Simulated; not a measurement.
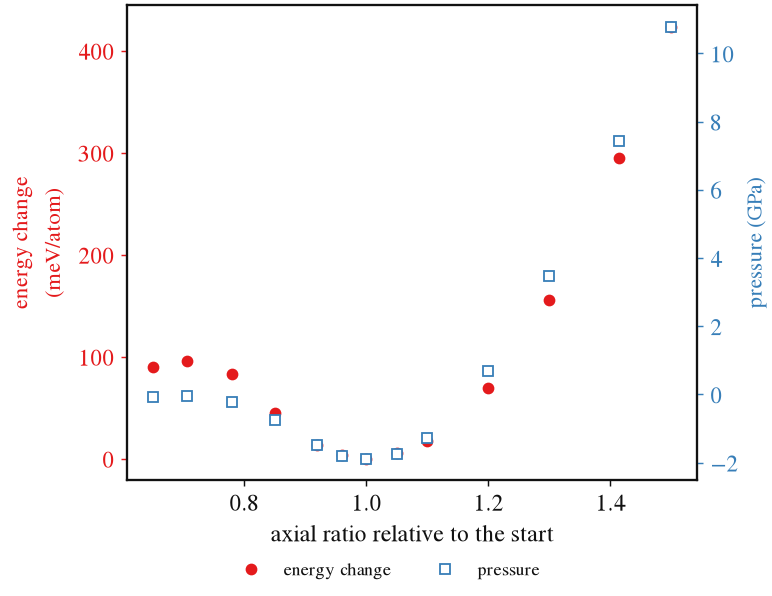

Plotted: energy change and pressure against relative axial ratio for Al, space group Fm-3m (No. 225).

Structure:
```
CELL_PARAMETERS angstrom
0.00000 2.02398 2.02398
2.02398 0.00000 2.02398
2.02398 2.02398 0.00000
ATOMIC_POSITIONS crystal
Al 0.00000 0.00000 0.00000
```

Calculation: deformation of a crystal at fixed volume, lengths along the axis scaled against those across it, fractional coordinates fixed, by plane-wave density functional theory with PAW datasets, free energies less that of the undisturbed cell, pressure positive in compression; scalar-relativistic. Level: PBEsol, no spin polarisation.

- wave cutoff: 420 eV
- k mesh: 22×22×22
- occupations: Gaussian
- smearing width: 0.15 eV
- k shift: (0, 0, 0) (mesh steps)
- start: as given
- path: tetragonal
- axis direction: (0, 0, 1) (Cartesian unit vector)

Question: At which relative axial ratio is the energy change least?

Answer: The lowest computed point is at relative axial ratio 1.000 (0 meV/atom); the curve passes over a maximum at 0.707 (96 meV/atom) and turns down again towards the edge of the range.

Question: What does the pressure do across the range?

Answer: It goes from −0.1 GPa at relative axial ratio 0.650 to 10.8 GPa at 1.500, not monotonically, with a low of −1.9 GPa at 1.000, and changes sign near 1.17.

Caveats: reference crystal is not relaxed.

Run times: 13 of the runs behind this (PBEsol single point) took 4.5 to 12 s of wall time each (median 8.4 s), on one thread of Arm Neoverse N1. Launch command: `dft run input.yaml --threads 1 --pin off --max-ram 2560MiB --backend cpu --events-out ev --progress --plain --runs-dir out`. The hosts were shared, so the times are rough. The program was a development build.
